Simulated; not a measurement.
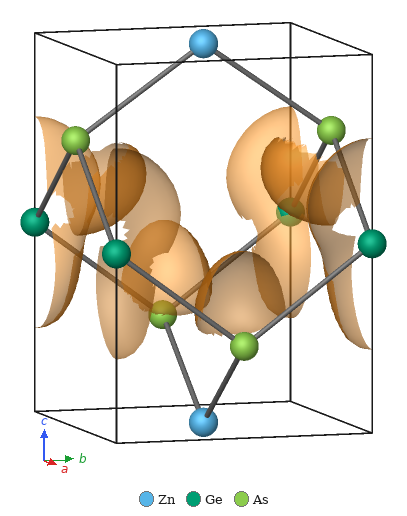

Figure 1: ZnGeAs2. Where the extra electron sits when 0.2 electron is added to the 4-atom cell of the calculation (uniform compensating background, atoms fixed); the change of density for each carrier, counted positive where the carrier is: orange surfaces at +0.02, none at −0.02 1/Å³, in the conventional cell seen slightly off an axis (the regions close to the nuclei are left out). Cores are masked to 0.8 Å (Zn), 0.8 Å (Ge) and 0.8 Å (As).

Space group P-4m2; the calculation finds a residual pressure of about −3 GPa at this fixed cell. No gap opens at this level; semilocal functionals can close small gaps. The cell comes from a database of computed structures, not from a measurement.

All numbers below come from an electronic-structure code, DFT r2SCAN, scalar-relativistic, plane waves, PAW.

In a PAW calculation such maps are meaningful between the atoms, not at the nuclei.

```xyz
4
Lattice="4.0455 0.0000 0.0000 0.0000 4.0455 0.0000 0.0000 0.0000 5.7517" Properties=species:S:1:pos:R:3 pbc="T T T"
Zn    2.0228    2.0228    0.0000
Ge    0.0000    0.0000    2.8758
As    2.0228    0.0000    4.3569
As    0.0000    2.0228    1.3948
```

### Describe the change of density.

Summed over atomic cells sized by the Bader volumes, the added electron divides as As about 65 %, Ge about 25 % and Zn about 15 %; these cells fill 15 % (Zn), 20 % (Ge) and 60 % (As) of the volume, so no element is strongly preferred. Over the whole cell, outside the cores, it is densest at the edge of the masked core of As. The counter-flow of charge adds up to under 0.1 e for each carrier. These are shares of the net change, screening included; the states that take the carrier can be more concentrated.

Run times: 2.7 min (electron) and 2.8 min (base cell), on 1 thread of Arm Neoverse N1 (shared host).
